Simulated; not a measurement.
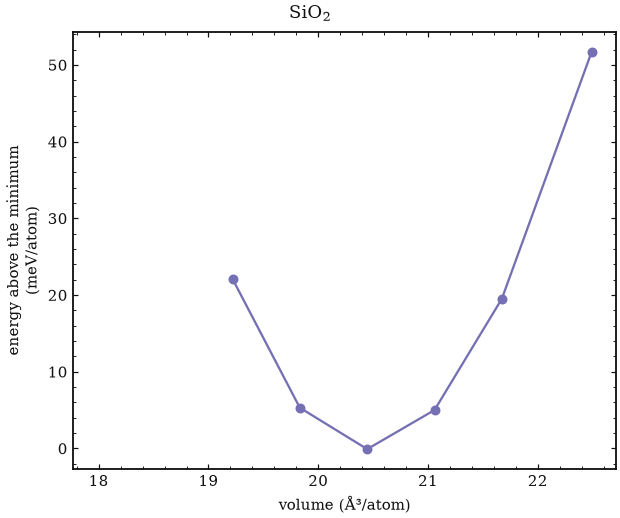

The figure shows the energy above the minimum against volume for SiO₂, space group P-4m2 (No. 115).

Structure:
```yaml
crystal:
  lattice:
    - [6.91114, 0.00000, 0.00000]
    - [0.00000, 6.91114, 0.00000]
    - [0.00000, 0.00000, 6.42082]
  atoms:
    - { symbol: Si, position: [0.26941, 0.00000, 0.11933] }
    - { symbol: Si, position: [0.00000, 0.73059, 0.88067] }
    - { symbol: Si, position: [0.00000, 0.26941, 0.88067] }
    - { symbol: Si, position: [0.73059, 0.00000, 0.11933] }
    - { symbol: Si, position: [0.00000, 0.00000, 0.50000] }
    - { symbol: O, position: [0.19173, 0.00000, 0.35643] }
    - { symbol: O, position: [0.00000, 0.80827, 0.64357] }
    - { symbol: O, position: [0.00000, 0.19173, 0.64357] }
    - { symbol: O, position: [0.80827, 0.00000, 0.35643] }
    - { symbol: O, position: [0.19122, 0.19122, 0.00000] }
    - { symbol: O, position: [0.19122, 0.80878, 0.00000] }
    - { symbol: O, position: [0.80878, 0.19122, 0.00000] }
    - { symbol: O, position: [0.80878, 0.80878, 0.00000] }
    - { symbol: O, position: [0.50000, 0.00000, 0.12051] }
    - { symbol: O, position: [0.00000, 0.50000, 0.87949] }
```

Method: third-order Birch-Murnaghan fit to density functional energies at scaled volumes of the given relaxed cell, shape and atoms relaxed at each volume (as far as symmetry leaves them free); energies count from the fitted minimum; plane waves with PAW datasets, Γ-centred k mesh. Level: r2SCAN, no spin polarisation.

wave cutoff 500 eV; k mesh 4×4×4; occupations Gaussian; smearing width 0.02 eV.

The points at volume 17.992 Å³/atom and 18.605 Å³/atom are left out of the plot. What values does the calculation give there?

```
volume (Å³/atom)  energy above the minimum (meV/atom)
          17.992                                 92.4
          18.605                                 51.2
```

Caveats: pressure derivative unusual.

Wall-clock times with 15 atoms in the input, where recorded: r2SCAN cell relaxation, 41 s; r2SCAN fixed-volume relaxation (7 runs), 56 to 75 s each. They ran on 4 threads of virtual AMD Turin (Zen 5). Launch command: `dft run input.yaml --threads 4 --pin off --max-ram 10240MiB --backend cpu --events-out ev --progress --plain --runs-dir out`. The times give a sense of scale, and aren't a controlled comparison. The hosts were shared, so the times are rough. The program was a development build.
